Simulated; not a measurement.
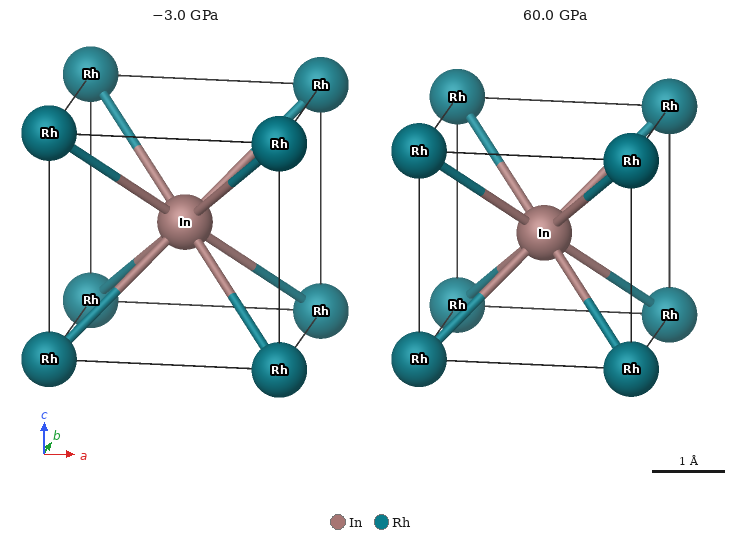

Crystalline InRh (set up in Pm-3m), relaxed (cell and atoms) at several target pressures. The picture shows the first and the last member. Style: ball-and-stick. Shown: the cell of the calculation, slightly off an axis.

Computed with an electronic-structure code: DFT PBE, scalar-relativistic, plane waves, PAW. Set-up: plane-wave cutoff 420 eV; k-point mesh 14 × 14 × 14; occupations gaussian; smearing width 0.1 eV; no spin polarisation; cell and atoms relaxed; force threshold 0.008 eV/Å.

| pressure (GPa) | volume (Å³/atom) | a (Å) |
| --- | --- | --- |
| −3.0 | 17.322 | 3.260 |
| 0.0 | 16.959 | 3.237 |
| 3.0 | 16.646 | 3.217 |
| 8.0 | 16.181 | 3.187 |
| 15.0 | ? | ? |
| 30.0 | 14.753 | 3.090 |
| 60.0 | 13.542 | 3.003 |

Q: Estimate the missing row from the others, and compare with the calculation.

A: Murnaghan's form V = V₀(1 + B′P/B₀)^(−1/B′), with V₀ = 16.959 Å³ from the row at zero pressure, fits the other rows with B₀ = 153 GPa and B′ = 4.56 (largest miss 0.011 Å³). At 15.0 GPa it gives 16.959 × (1 + 4.56 × 15.0/153)^(−1/4.56) = 15.639 Å³ per atom. The calculation gives 15.643 Å³/atom (a = 3.151 Å). The estimate is 0.004 Å³/atom too low. From the first member to the last: In–Rh 2.823 → 2.601 Å.

The whole series:

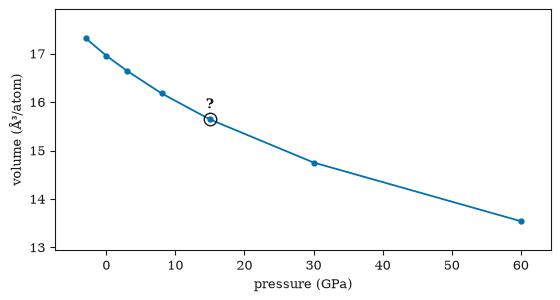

Timing: 7 of the runs behind this (inputs of 2 atoms) took 15 to 29 s of wall time each (median 16 s), on one thread of Arm Neoverse V2 (where recorded). Among them: PBE cell relaxation, 29 s. Launch command of the longest: `dft run input.yaml --threads 1 --pin off --max-ram 2560MiB --backend cpu --events-out ev --progress --plain --runs-dir out`. Some hosts were shared, and the program was a development build.
